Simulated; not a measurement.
WS₂: single-point calculation

System: WS₂ (slab, 6 atoms in the cell).
Method: DFT PBE+D3(BJ), scalar-relativistic, plane waves, PAW, PAW set soft_1, no spin polarisation.

The structure derives from an entry of the Crystallography Open Database.

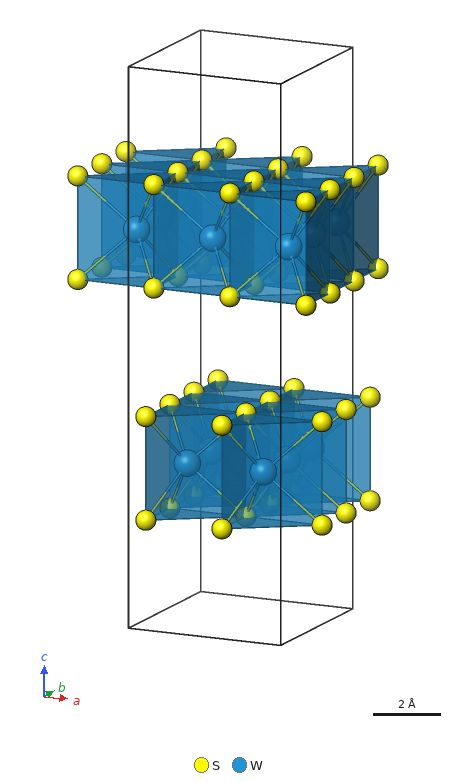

Fig. 1: The input geometry (polyhedral view of the 2 × 3 repeat of the cell, with the vacuum cut short, seen slightly off an axis; polyhedra are completed across the faces of the cell). An atom can appear more than once, as a periodic image.

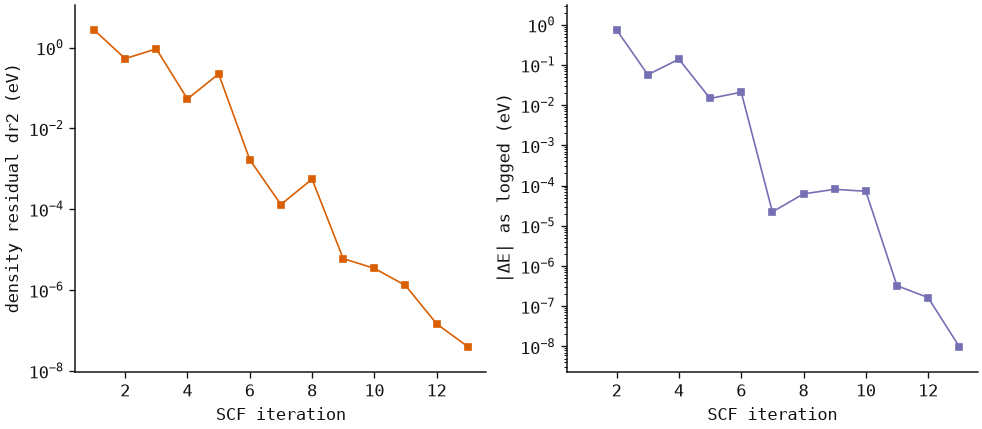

Fig. 2: Convergence of the self-consistent field: density residual dr2 and size of the energy change against the SCF iteration. The residual falls unevenly and jumps up by a factor of two or more 2 times on the way down.

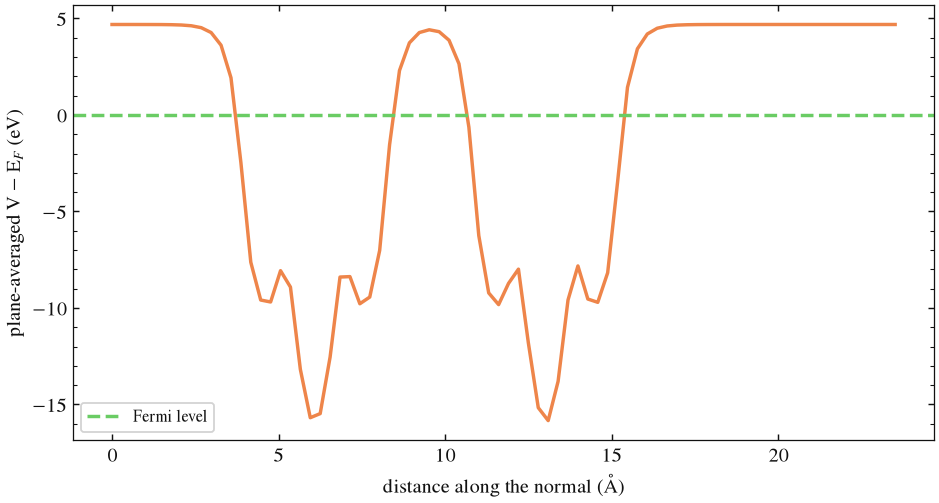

Fig. 3: Plane average of the electrostatic potential energy of an electron across the cell, from the Fermi level. The vacuum level lies 4.69 eV above the Fermi level.

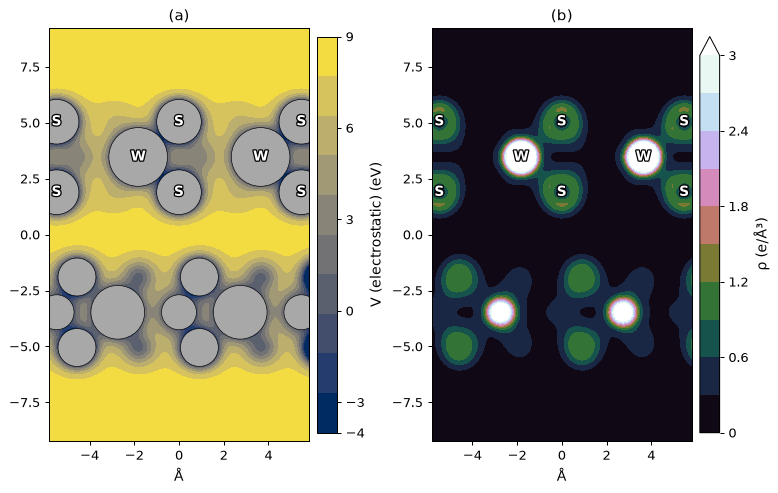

Fig. 4: (a) electrostatic potential energy of an electron; (b) valence electron density on the (110) plane of the calculation cell, a cut from vacuum to vacuum. Grey discs, where drawn, cover atomic cores. W–S (2.41 Å): ρ at the midpoint is about 0.63 e/Å³. The density dies away to nearly zero in the vacuum. The fields are those of the smooth PAW valence density.

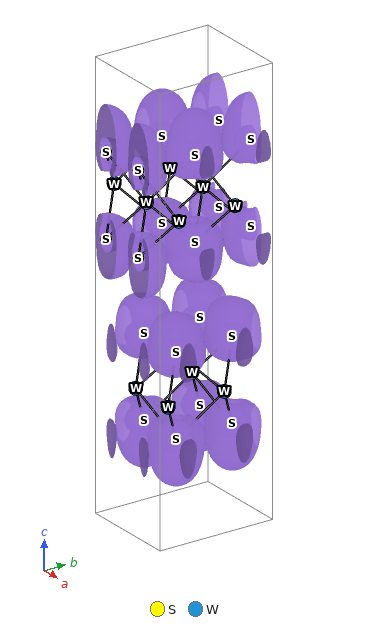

Fig. 5: Isosurface of the ELF at 0.75 (purple), seen slightly off an axis. Only the valence region is drawn (cores and ρ < 0.01 e/Å³ removed). Sticks mark near contacts. Along the contacts the grid gives the following. W–S (2.41 Å): the ELF is about 0.50 at the midpoint.

The input and output of the run follow.

Input
```yaml
crystal:
  lattice:
    - [3.1595457497, 0.0, 0.0]
    - [-1.5797728749, 2.7362468836, 0.0]
    - [0.0, 0.0, 23.8042575719]
  atoms:
    - { symbol: S, position: [0.3333333333, 0.6666666667, 0.1890418126] }
    - { symbol: W, position: [0.6666666667, 0.3333333333, 0.2552511581] }
    - { symbol: S, position: [0.3333333333, 0.6666666667, 0.3214605103] }
    - { symbol: S, position: [0.3333333333, 1.0, 0.4806757258] }
    - { symbol: W, position: [0.0, 1.3333333333, 0.5468850713] }
    - { symbol: S, position: [0.3333333333, 1.0, 0.6130944235] }
basis:
  ecutwfc: 420
kpoints:
  mp_grid: { grid: [9, 9, 1] }
hamiltonian:
  xc: pbe
  pseudopotentials: { kind: paw, paw: { folder: soft_1 } }
  dispersion: d3bj
scf:
  occupations: { method: gaussian, width: 0.05 }
output:
  forces: true
  eigenvalues: true
  write_density: true
  write_potential: true
  elf: true
  volumetric_format: npy
efield:
  axis: 3
  dipole_correction: true
  ramp_width: 0.04
```

Run as:
```bash
dft run input.yaml --threads 1 --pin off --max-ram 3072MiB --backend cpu --events-out ev --progress --plain --runs-dir out
```

The program's output
```
Engine: dft, aarch64-unknown-linux-gnu
Pseudopotentials: kind: paw
Pseudopotential: S, paw, valence charge 6, recommended cutoff 420 eV (normal), [file]
Pseudopotential: W, paw, valence charge 14, recommended cutoff 420 eV (normal), [file]
Functional definition: PBE
  parameter kappa = 0.804
  parameter beta = 0.06672455060314922
  exchange = pbe_x(kappa = kappa, mu = beta*pi^2/3)
  correlation = pbe_c(beta = beta)
Crystal: 6 atoms, lattice volume = 205.795 Å³
Basis set: ecut = 420 eV, 3979 PW (Γ), exchange–correlation on 48×48×320 points (8 copies of the dense FFT grid, shifted against one another)
Bands: 32, of which v1, the nominal top of the filled ones, is band 26 counted from 1 (25 counted from 0)
Symmetry: 1 space group operations
k-points: 41 of 81 (time reversal used)
Non-local potential: S, projectors of the file, l = 0: 2, l = 1: 2, l = 2: 1
Non-local potential: W, projectors of the file, l = 0: 3, l = 1: 2, l = 2: 2, l = 3: 1
PAW form: soft (Blöchl's): semilocal exchange-correlation on the pseudo side does not see the compensation charge
PAW one-centre angular grid: S, 110 points (default); XC on 64 Gauss nodes
PAW one-centre angular grid: W, 590 points (default); XC on 64 Gauss nodes
Initial density: superposition of atomic densities (neutral atoms: chi_scale 0, normalization atom)
Initial wavefunctions: pseudopotential atomic-orbital guess
Functional: x = pbe(κ = 0.804, μ = 0.2195149727645171), c = pbe(β = 0.06672455060314922)
SCF iter   1: F=—  HF=-24387.939608 eV  |F-HF|=—  |Δ(HF+E_count)|=         —  Δρ=3.41e-2  dr2=2.73e0  ethr=3.10e-3  p=0.000 e·Å  D=4.15e-7 V/Å  ΔV_dip=-0.00 eV  dr2_dipole=1.47e-7  V_vac-E_F(+/−)=5.71/5.71 eV  ⟨swp⟩=9.6  Hψ=7822  notcnv=0
efield: sawtooth ramp at fractional position 0.8811 (placed from the atoms, in the widest stretch of the axis that holds none; the zero of the levels goes with the place), width 0.0400; the density the first Hamiltonian is built on has a dipole p = 0.000 e·Å; the dipole correction subtracts the counter field D = 4.15e-7 V/Å, which shifts the + side's vacuum level by -0.00 eV against the − side's; the planar-averaged density in the ramp window peaks in size at 6.6e-7 e/Å³
preconditioner: auto → none  [insulator: Δε(μ)=1.739 eV  Ē_g=8.719 eV  σ=0.050 eV  W_gap=1.00  n_scr=16 (ndim 8)  ℏωp=15.5 eV  f_vac=0.437  D(μ)=0.00/eV (n_scr^D=0)  ε∞_Penn≈4.2]
SCF iter   2: F=—  HF=-24387.195920 eV  |F-HF|=—  |Δ(HF+E_count)|=   7.44e-1  Δρ=1.50e-2  dr2=5.32e-1  ethr=3.10e-3  p=-0.000 e·Å  D=-2.54e-4 V/Å  ΔV_dip=0.01 eV  dr2_dipole=3.16e-6  V_vac-E_F(+/−)=4.96/4.95 eV  ⟨swp⟩=3.9  Hψ=3612  notcnv=0  defer=70
SCF iter   3: F=—  HF=-24387.253078 eV  |F-HF|=—  |Δ(HF+E_count)|=   5.72e-2  Δρ=1.25e-2  dr2=9.24e-1  ethr=1.02e-3  p=0.001 e·Å  D=7.65e-4 V/Å  ΔV_dip=-0.02 eV  dr2_dipole=4.26e-5  V_vac-E_F(+/−)=4.29/4.31 eV  ⟨swp⟩=3.7  Hψ=2780  notcnv=0  defer=71
SCF iter   4: F=—  HF=-24387.114212 eV  |F-HF|=—  |Δ(HF+E_count)|=   1.39e-1  Δρ=5.56e-3  dr2=5.31e-2  ethr=1.02e-3  p=-0.001 e·Å  D=-9.02e-4 V/Å  ΔV_dip=0.02 eV  dr2_dipole=4.76e-5  V_vac-E_F(+/−)=4.76/4.74 eV  ⟨swp⟩=3.3  Hψ=2425  notcnv=0  defer=70
SCF iter   5: F=—  HF=-24387.128876 eV  |F-HF|=—  |Δ(HF+E_count)|=   1.47e-2  Δρ=2.93e-3  dr2=2.23e-1  ethr=1.02e-4  p=0.005 e·Å  D=4.76e-3 V/Å  ΔV_dip=-0.11 eV  dr2_dipole=1.44e-3  V_vac-E_F(+/−)=4.89/5.01 eV  ⟨swp⟩=5.0  Hψ=3031  notcnv=0  defer=67
SCF iter   6: F=—  HF=-24387.107886 eV  |F-HF|=—  |Δ(HF+E_count)|=   2.10e-2  Δρ=5.11e-4  dr2=1.68e-3  ethr=1.02e-4  p=0.000 e·Å  D=3.16e-4 V/Å  ΔV_dip=-0.01 eV  dr2_dipole=5.23e-6  V_vac-E_F(+/−)=4.71/4.71 eV  ⟨swp⟩=3.7  Hψ=2068  notcnv=0  defer=68
SCF iter   7: F=—  HF=-24387.107908 eV  |F-HF|=—  |Δ(HF+E_count)|=   2.22e-5  Δρ=1.31e-4  dr2=1.30e-4  ethr=3.23e-6  p=0.001 e·Å  D=9.51e-4 V/Å  ΔV_dip=-0.02 eV  dr2_dipole=3.68e-5  V_vac-E_F(+/−)=4.67/4.69 eV  ⟨swp⟩=2.6  Hψ=2365  notcnv=0  defer=68
SCF iter   8: F=—  HF=-24387.107970 eV  |F-HF|=—  |Δ(HF+E_count)|=   6.22e-5  Δρ=1.79e-4  dr2=5.54e-4  ethr=2.50e-7  p=-0.002 e·Å  D=-2.10e-3 V/Å  ΔV_dip=0.05 eV  dr2_dipole=3.02e-4  V_vac-E_F(+/−)=4.71/4.66 eV  ⟨swp⟩=3.1  Hψ=2532  notcnv=0  defer=68
SCF iter   9: F=—  HF=-24387.107889 eV  |F-HF|=—  |Δ(HF+E_count)|=   8.08e-5  Δρ=3.90e-5  dr2=5.96e-6  ethr=2.50e-7  p=-0.000 e·Å  D=-7.57e-5 V/Å  ΔV_dip=0.00 eV  dr2_dipole=4.84e-7  V_vac-E_F(+/−)=4.68/4.68 eV  ⟨swp⟩=2.0  Hψ=1817  notcnv=0  defer=68
SCF iter  10: F=—  HF=-24387.107817 eV  |F-HF|=—  |Δ(HF+E_count)|=   7.22e-5  Δρ=2.30e-5  dr2=3.43e-6  ethr=1.15e-8  p=0.000 e·Å  D=6.63e-6 V/Å  ΔV_dip=-0.00 eV  dr2_dipole=9.93e-9  V_vac-E_F(+/−)=4.69/4.69 eV  ⟨swp⟩=3.2  Hψ=2751  notcnv=0  defer=68
SCF iter  11: F=—  HF=-24387.107817 eV  |F-HF|=—  |Δ(HF+E_count)|=   3.24e-7  Δρ=1.40e-5  dr2=1.29e-6  ethr=6.59e-9  p=0.000 e·Å  D=4.79e-6 V/Å  ΔV_dip=-0.00 eV  dr2_dipole=1.41e-10  V_vac-E_F(+/−)=4.69/4.69 eV  ⟨swp⟩=2.0  Hψ=1802  notcnv=0  defer=68
SCF iter  12: F=—  HF=-24387.107817 eV  |F-HF|=—  |Δ(HF+E_count)|=   1.64e-7  Δρ=5.70e-6  dr2=1.45e-7  ethr=2.49e-9  p=-0.000 e·Å  D=-2.03e-6 V/Å  ΔV_dip=0.00 eV  dr2_dipole=6.83e-13  V_vac-E_F(+/−)=4.69/4.69 eV  ⟨swp⟩=2.0  Hψ=1535  notcnv=0  defer=68
SCF iter  13: F=-24387.107817 eV  HF=-24387.107817 eV  |F-HF|=3.48e-8  |Δ(HF+E_count)|=   9.88e-9  Δρ=2.67e-6  dr2=3.95e-8  ethr=1.92e-10  p=-0.000 e·Å  D=-1.63e-6 V/Å  ΔV_dip=0.00 eV  dr2_dipole=5.48e-11  V_vac-E_F(+/−)=4.69/4.69 eV  ⟨swp⟩=20.5  Hψ=11941  notcnv=0
SCF 1 converged in 13 iterations: F = -24387.107817 eV  dr2 = 3.95e-8
  greatest PAW one-centre occupation: 0.999 electrons in one spin orbital (limit 2), on the W atom at site 4 (counted from 0), in its partial waves of l = 0
WARN: The input density's exchange-correlation potential varies sharply where the density is thin. Do not read a vacuum level from v_tot or v_xc, or from such a field of the output density. On a cell that repeats whose density bears no net charge and no dipole along the vacuum's axis use v_es (v_loc + v_h of the components); under efield.dipole_correction with no amplitude use v_es + v_field, which holds any external_charges[].barrier, or the levels of the report's work_function block, which leave it out; under a non-zero efield.amplitude the vacuum is tilted and has no level; on a cell that repeats and bears such a dipole with no correction it is tilted too, and efield.dipole_correction with no amplitude gives each side of its ramp a level where efield: is served; in a cell that repeats whose density bears a net charge (total_charge, or a fill off its count) it is curved and has none; of a slab under crystal.periodic whose density bears no net charge use v_es, which has a level on each side, short of where the two are joined; of another it falls or rises all the way out and has none; of a slab beside external_charges read slab_vacuum_level instead, which it has where they leave it neutral. The grid or the basis barely resolves most such structure, and the values can differ between equally converged runs; as a rule a tighter scf.convergence.dr2_threshold does not remove it. Where the density itself ripples (under the LDA too) a higher basis.ecutwfc lessens it. The files hold the spikes' plane waves up to the density's cutoff. Files: v_tot and the like, and their columns of v_z.tsv (output.write_potential); v_xc and the like, and their columns of v_comp_z.tsv (output.write_potential_components); where files of the output density stand in their place, no point of their own thin density is over the threshold below, and this is of outcome.potential() and, of a run that writes arrays (npy), the arrays of these names. Measured: with its Gaussian average of σ = 0.25 Å subtracted twice, the exchange-correlation potential is over 0.1 eV at 1 of the grid points where the equally averaged density (valence and model cores) is under 1e-3 e/Å³, and 0.103 eV at the most among them, at an averaged density of 6.0e-8 e/Å³. See output.write_potential in the manual, Limitations
SCF converged after 13 iterations
Free energy (F): -24387.107817 eV
Harris-Foulkes:  -24387.107817 eV  (|F-HF|=3.48e-8)
Internal energy: -24387.107817 eV  (E = F + TS)
E sigma→0 (E₀):  -24387.107817 eV
Fermi energy:    3.967318 eV
Dipole field:    D = 0.000008 V/Å  (p = 0.000009 e·Å, saw-weighted, corrected)
Work function:   Φ+ = 4.6856 eV   Φ− = 4.6858 eV
Levels:          The Fermi level and band energies are counted from a zero that moves with the ramp; work functions are not
--- Per-component energies (eV) ---
  E_band       = -794.328085
  E_kinetic    = 1268.456533
  E_local      = -28588.932011  (includes V_loc(G=0)·N_el)
  E_nonlocal   = 87.600304
  E_hartree    = 13797.901841
  E_xc         = -891.833049
  E_vxc        = -794.744730  (∫ρ·V_xc dr)
  E_paw        = -19589.381976  (= ΣΔE_a)
  E_vpaw       = -362.500423  (= ΣTr[D̂ρ^β])
  E_aug_tail   = 0.000309  (compensation charges beyond the density's cutoff)
  E_efield     = 0.000000  (sawtooth field / dipole correction)
  E_vefield    = 0.000000  (∫n·V_field dr)
  E_ewald      = 9531.140773
  E_disp       = -2.060541  (pairwise vdW)
  E_smearing   = -0.000000  (= −TS)
  E_closure    = 0.000000  (closes the sum)
  Σ components = -24387.107817   (vs F -24387.107817, Δ=0.00e0)
--- Forces (eV/Å), atoms counted from 1 ---
  atom   1  S      0.00025461     0.00037716     0.00603983
  atom   2  W      0.00048102    -0.00369632     0.03918437
  atom   3  S      0.00209869    -0.00621500     0.06033199
  atom   4  S     -0.00209869     0.00621494    -0.06030953
  atom   5  W     -0.00048100     0.00369633    -0.03918372
  atom   6  S     -0.00025462    -0.00037723    -0.00607042
  max |Σ_I F_I| component: 7.49e-6 eV/Å
--- Band table (eV; the first three rows and the last of 41) ---
  k-point 0: bands = ["-70.9863", "-70.9862", "-35.2526", "-35.2525", "-35.0741", "-35.0741", "-35.0741", "-35.0741", "-11.8796", "-11.8558", "-10.2560", "-10.2073", "-3.5503", "-3.3761", "0.1509", "0.1509", "0.1521", "0.1522", "0.5122", "1.0205", "1.3971", "1.3972", "1.3998", "1.3999", "2.6932", "3.0494", "5.9006", "5.9007", "5.9100", "5.9100", "6.0306", "6.0307"]
  k-point 1: bands = ["-70.9841", "-70.9841", "-35.2448", "-35.2447", "-35.1172", "-35.1172", "-35.0841", "-35.0841", "-11.6727", "-11.6488", "-10.1774", "-10.1314", "-3.3044", "-3.1300", "-0.3634", "-0.3605", "0.0538", "0.3256", "0.3527", "0.3538", "1.0858", "1.0876", "1.4908", "1.6984", "2.6288", "2.8902", "5.5218", "5.6521", "5.7584", "5.8171", "5.8593", "5.8681"]
  k-point 2: bands = ["-70.9786", "-70.9785", "-35.2251", "-35.2250", "-35.2248", "-35.2247", "-35.1093", "-35.1093", "-11.1077", "-11.0844", "-9.9642", "-9.9258", "-2.7336", "-2.5731", "-1.3487", "-1.3442", "-0.7745", "-0.6371", "0.4608", "0.4636", "0.8650", "0.8675", "1.2408", "1.5005", "2.1905", "2.2908", "5.0820", "5.3791", "5.5790", "5.5904", "5.9649", "6.1377"]
  k-point 40: bands = ["-70.9692", "-70.9691", "-35.3839", "-35.3839", "-35.1911", "-35.1910", "-35.1729", "-35.1728", "-9.9322", "-9.9107", "-9.5317", "-9.5056", "-3.0842", "-3.0630", "-2.0504", "-2.0199", "-1.4670", "-1.3462", "-0.5326", "-0.4722", "0.7343", "0.7534", "0.9312", "1.0919", "2.1448", "2.1763", "5.4044", "5.5798", "6.1204", "6.1474", "6.6411", "6.8255"]
```

Summary

```tsv
quantity	value
outcome	converged
electrons treated	52
free energy	−24387.1078 eV
vacuum level above the Fermi level, top face	4.69 eV
vacuum level above the Fermi level, bottom face	4.69 eV
Fermi energy	3.967 eV
gap on the k-point mesh	1.84 eV
vacuum level above the Fermi level (upper face)	4.69 eV
largest force (length of the vector)	0.061 eV/Å
hardware	1 thread of Arm Neoverse N1, 24 GiB of memory available, shared host
wall time	66 s
peak memory	0.48 GiB
```

Remarks

Warnings of the run: the exchange-correlation potential is rough where the density is thin. Spin–orbit coupling is left out, which matters for W.
